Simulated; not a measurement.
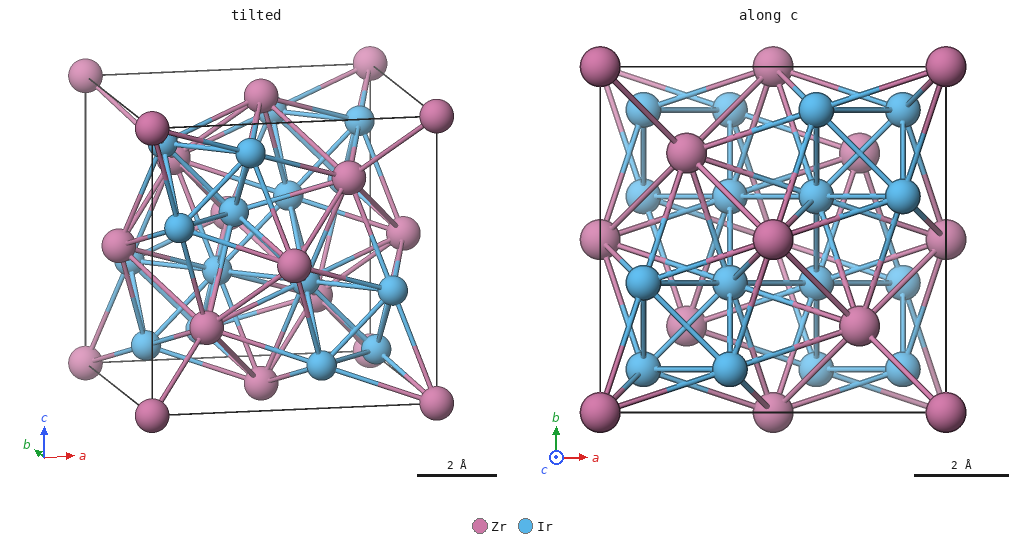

Structure drawing (ball-and-stick), viewed slightly off an axis and along the c axis. Atoms at the boundary of the conventional unit cell (the box) are drawn once for each face, edge or corner they touch.

ZrIr2, cubic Laves phase (C15, MgCu₂ type), space group Fd-3m (No. 227), a = 7.423 Å, b = 7.423 Å, c = 7.423 Å, α = 90.00°, β = 90.00°, γ = 90.00°. The cell started as a structure as deposited in the Crystallography Open Database. Earlier steps of the study may have refined or changed the cell and positions. The program was used for an electronic-structure calculation on it.

This one geometry was computed with an electronic-structure code (DFT, plane waves, PAW) at four levels of theory: PBE with spin-orbit coupling, PBEsol, PBE and r2SCAN.

> Which level gives the highest pressure at this volume, and what does that say about its equilibrium volume?

Highest: PBE with spin-orbit coupling (0.1 GPa) and PBE (0.0 GPa), which points to the largest equilibrium volume. Lowest, with the smallest volume: PBEsol (-7.9 GPa). Levels within 0.5 GPa of each other can't be told apart.

> How does the band gap change with the level of theory?

All levels give a metal.

> Collect the results in a table.

| level | cutoff (eV) | k-mesh of the run's cell | gap (eV) | pressure (GPa) |
| --- | --- | --- | --- | --- |
| PBE with spin-orbit coupling | 420 | 8×8×8 | metal | 0.1 |
| PBEsol | 420 | 8×8×8 | metal | -7.9 |
| PBE | 420 | 8×8×8 | metal | 0.0 |
| r2SCAN | 500 | 8×8×8 | metal | -4.0 |

Gaps are taken on the k-mesh, the band path or extra points of each run.

Wall times with 6 atoms in the input: PBEsol single point, 2.7 min; PBE single point, 2.7 min; r2SCAN single point, 4 min; PBE single point with spin-orbit coupling, 6.2 min. They ran on one thread of Intel Xeon at 2.5 GHz (Skylake/Cascade Lake). Launch command: `dft run input.yaml --threads 1 --pin off --max-ram 2560MiB --backend cpu --events-out ev --progress --plain --runs-dir out`. This isn't a like-for-like benchmark. The hosts were shared, so the times are rough. The program was a development build.
